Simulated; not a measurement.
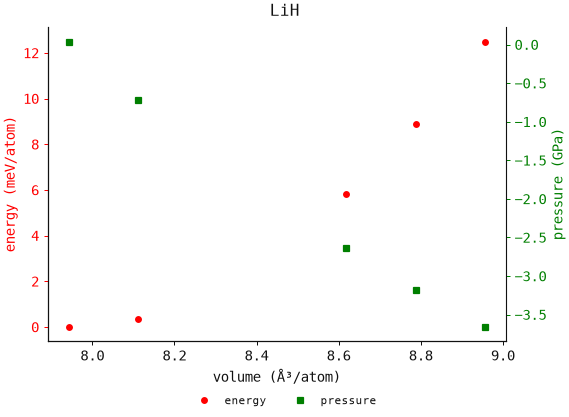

Plotted: energy and pressure against volume for LiH, space group Fm-3m (No. 225).

Structure:
```cif
data_structure
_symmetry_space_group_name_H-M 'P 1'
_symmetry_Int_Tables_number 1
_cell_length_a 2.8804
_cell_length_b 2.8804
_cell_length_c 2.8804
_cell_angle_alpha 60.000
_cell_angle_beta 60.000
_cell_angle_gamma 60.000
_cell_volume 16.90
loop_
_atom_site_label
_atom_site_type_symbol
_atom_site_fract_x
_atom_site_fract_y
_atom_site_fract_z
_atom_site_occupancy
Li1 Li 0.00000 0.00000 0.00000 1
H1 H 0.50000 0.50000 0.50000 1
```

Method: plane-wave DFT, no spin polarisation; energies at scaled volumes of the given cell, shape and fractions fixed, counted from the fit's minimum, third-order Birch-Murnaghan fit. Level: PBE0.

k mesh 6×6×6; occupations Fermi–Dirac; smearing width 0.05 eV; potentials built-in PAW; wave cutoff 420 eV; density cutoff 1680 eV.

The points at volume 8.2802 Å³/atom and 8.4492 Å³/atom are left out of the plot. What values does the calculation give there?

| volume (Å³/atom) | energy (meV/atom) | pressure (GPa) |
| --- | --- | --- |
| 8.2802 | 1.48 | −1.42 |
| 8.4492 | 3.32 | −2.06 |

Limits of the calculation: coarse k mesh; the fit and the printed pressures may not fully agree, or the minimum may lie near the end of the range.

Time and hardware: the PBE0 equation of state behind this (2 atoms in its input) needed 37 s (wall time) on 2 threads of AMD EPYC 7R13 (Zen 3). The host was shared, so the time is rough. The program was a development build.
